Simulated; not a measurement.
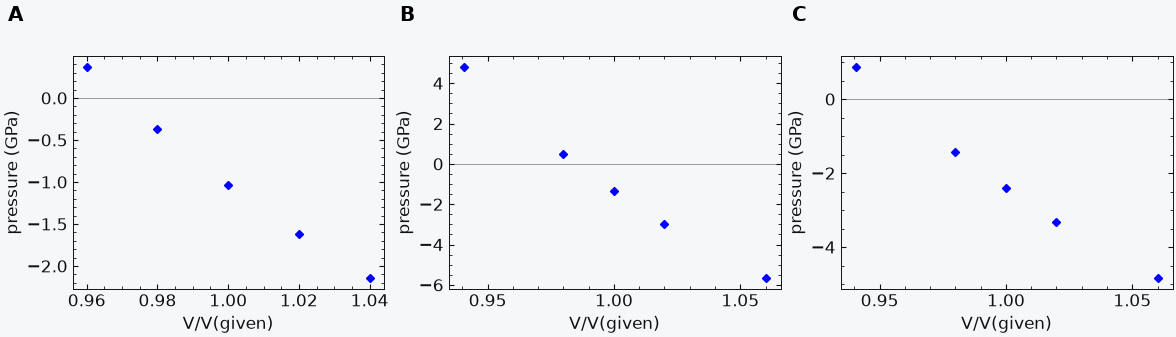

Each panel shows the pressure against V/V(given) for one of these solids: CaCd, Pm-3m (No. 221), 27.6 Å³/atom; LaAg, P4/mmm (No. 123), 27.7 Å³/atom; Zn, P6_3/mmc (No. 194), 14.4 Å³/atom.

Calculation: periodic Kohn-Sham DFT of a crystal at fixed atoms, scaled to the stated factor times the given cell; pressure positive in compression, energy less spherical unpolarised free atoms. Level: PBEsol.

### Match the panels to the solids.

A is CaCd (pressure from −2.145 GPa to 0.374 GPa); B is Zn (pressure from −5.7 GPa to 4.8 GPa); C is LaAg (pressure from −4.841 GPa to 0.881 GPa).

For CaCd, limits of the calculation: PAW files made with PBE.

For LaAg, limits of the calculation: PAW files made with PBE; field gradient without spin-orbit coupling on heavy atoms; no gap: field gradients move with the k mesh; no spin-orbit coupling on heavy atoms; the atomic fractions, and in a volume scan the shape, are frozen while scaling, which makes layered, chain and framework solids too stiff.

For Zn, limits of the calculation: PAW files made with PBE; no gap: field gradients move with the k mesh; the atomic fractions, and in a volume scan the shape, are frozen while scaling, which makes layered, chain and framework solids too stiff.

Cost: 15 timed runs behind this (inputs of 2 atoms) needed 3.9 to 19 s of wall time each (median 5.7 s), on one thread (processor not recorded). The program was a development build.
